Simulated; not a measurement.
CsGeI3

The calculation's input:

```
crystal:
  lattice:
    - [4.5165854025, -4.3449774284, 0.0001134756]
    - [4.5165854025, 4.3449774284, 0.0001134756]
    - [-0.336708892, 0.0, 6.0247155583]
  atoms:
    - { symbol: Cs, position: [0.9022732588, 0.9022732588, 0.5953316158] }
    - { symbol: Ge, position: [0.3670840766, 0.3670840766, 0.1270058488] }
    - { symbol: I, position: [0.418698416, 0.418698416, 0.5795292132] }
    - { symbol: I, position: [0.929073514, 0.4068707344, 0.0930666612] }
    - { symbol: I, position: [0.4068707344, 0.929073514, 0.0930666612] }
kpoints:
  mp_grid: { grid: [4, 4, 4] }
  band_path:
    path:
      - [0.0, 0.0, 0.0]
      - [0.5, 0.5, -0.5]
      - [0.5359202717, 0.5000006451, -0.4640788477]
      - [0.4999952642, 0.4640846241, 0.4640840238]
      - [0.4999962784, 6.3504e-06, 3.7216e-06]
      - [0.4820337354, 8.6566e-06, 0.4820455526]
      - [0.5179577679, 0.4820426346, 2.588e-06]
      - [0.4999975929, 0.5000026288, 2.4071e-06]
    npoints: 1
hamiltonian:
  xc: pbe
scf:
  occupations: { method: fermi_dirac, width: 0.02 }
  n_extra_bands: 5
output:
  forces: true
  stress: true
  eigenvalues: true
  write_density: true
  write_potential: true
  elf: true
  volumetric_format: npy
```

Command:

```sh
dft run input.yaml --threads 4 --pin off --max-ram 4608MiB --backend cpu --events-out ev --progress --plain --runs-dir out
```

Below, planes, directions and counts refer to the conventional cell (a = 9.03 Å, b = 8.69 Å, c = 6.03 Å, α = 90.00°, β = 93.20°, γ = 90.00°).

Space group Cm; a cell that goes back to a database of computed crystals (as listed there, or changed since), not necessarily the ambient phase; started from the database structure prototype, which need not be the ambient phase; changed on purpose from its base cell (epitaxial xy strain +2.7%).

Method: DFT, PBE, plane waves, PAW.

In a PAW calculation such maps are meaningful between the atoms, not at the nuclei.

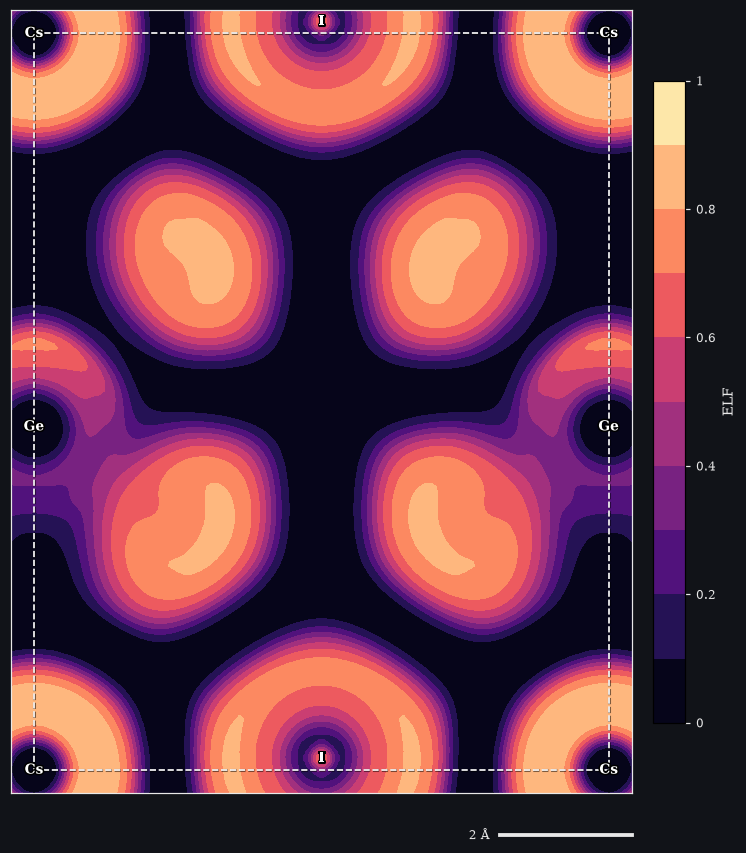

Figure 1. ELF on the (101) plane of the conventional cell.

> Describe what can be read from this map.

- The plane passes through Cs, Ge and I nuclei.
- Cs–I (4.35 Å): the ELF peaks at about 0.80 in the valence shell of I, 1.4 Å from its nucleus, and drops to about 0 between the two atoms (a largely ionic contact).
- The features right at Cs lie inside the PAW spheres, where the map follows smoothed inner orbitals and isn't to be read closely.

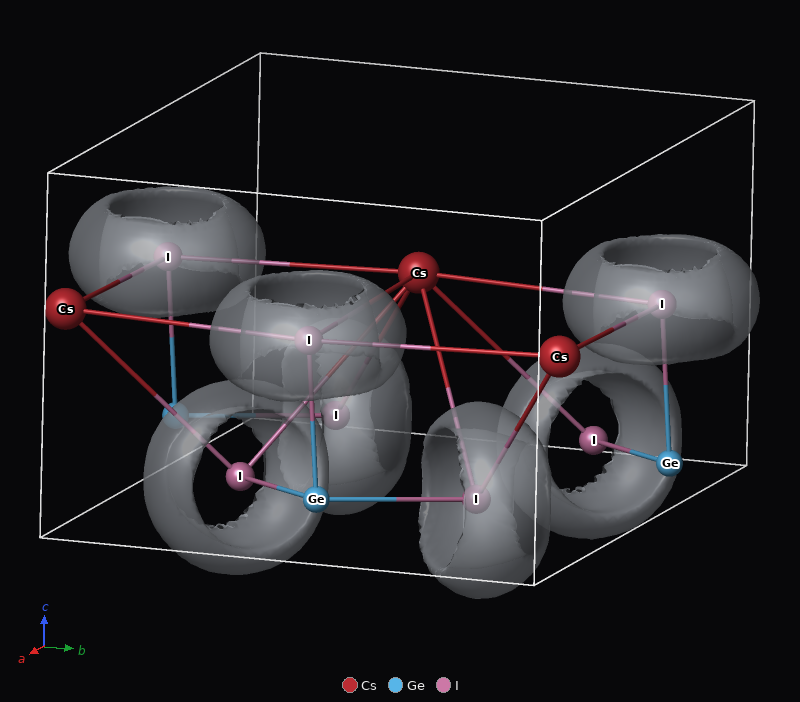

Figure 2. Isosurface of the ELF at 0.75 (grey), seen slightly off an axis. Only the valence region is drawn (cores and ρ < 0.01 e/Å³ removed). Sticks mark near contacts.

> Where are the electrons localised?

At this value the surface marks out six regions wrapped around I (the valence shell of each), counted in one cell of 10 atoms. Regions shared between cells count once.


Ge–I (2.74 Å): the ELF peaks at about 0.65 in the valence shell of I, 1.2 Å from its nucleus, and is about 0.65 at the midpoint. Cs–I (4.25 Å): the ELF peaks at about 0.80 in the valence shell of I, 1.4 Å from its nucleus, and drops to about 0 between the two atoms (a closed-shell, largely ionic contact).

> Does the calculation make it a metal, or give it a gap?

It is gapped, with a Kohn–Sham gap of 1.2 eV at the computed k-points, an upper bound to the gap of this method.

Timing: the PBE single point behind this (5 atoms in its input) took 9 s on 4 threads of Arm Neoverse V1, with a peak memory of 0.65 GiB. The host was shared, and the program was a development build.
